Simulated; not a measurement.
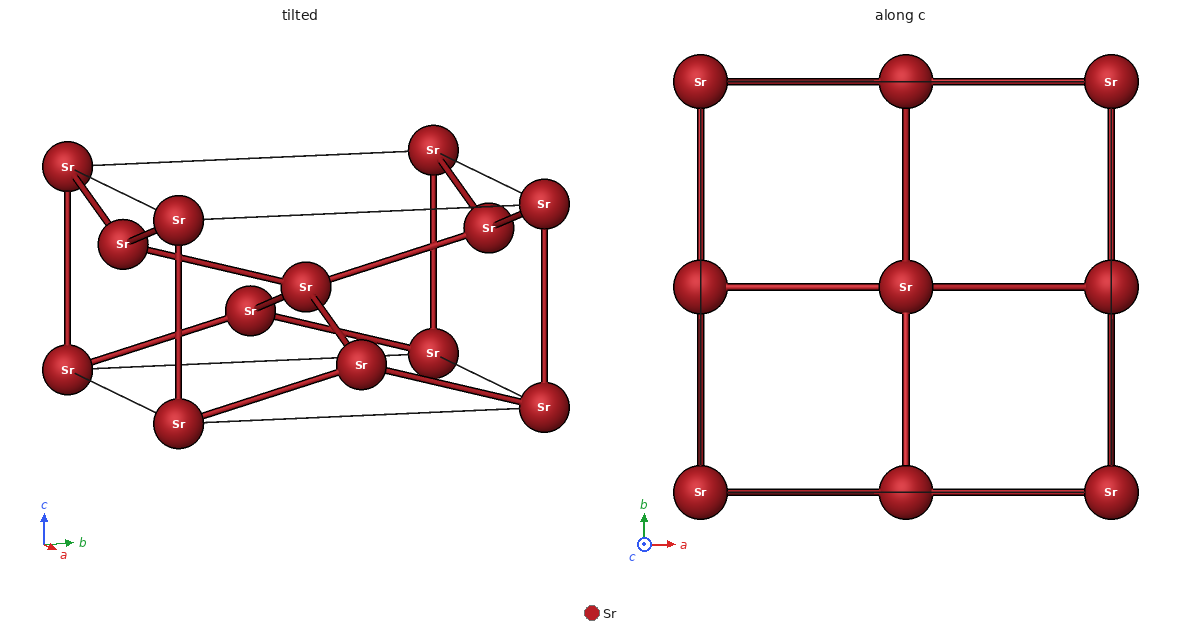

Drawn in the ball-and-stick manner and seen slightly off an axis and along the c axis. The lines enclose the conventional unit cell; boundary atoms appear with their images.

Pairs joined by sticks: Sr–Sr up to 4.08 Å (cut-off distances).

### Count the atoms in the cell.

4 (strontium), counting shared atoms by their share.

### Space group?

I4_1/amd (No. 141), with Sr on 4a.

### Identify the structure type.

Β-tin type.

It goes back to a structure listed in the Materials Project. Earlier steps of the study may have refined or changed the cell and positions. The program was used for an electronic-structure calculation on it.

Run time: the LDA single point behind this (2 atoms in its input) needed 15 s (wall time) on one thread (processor not recorded). The program was a development build.
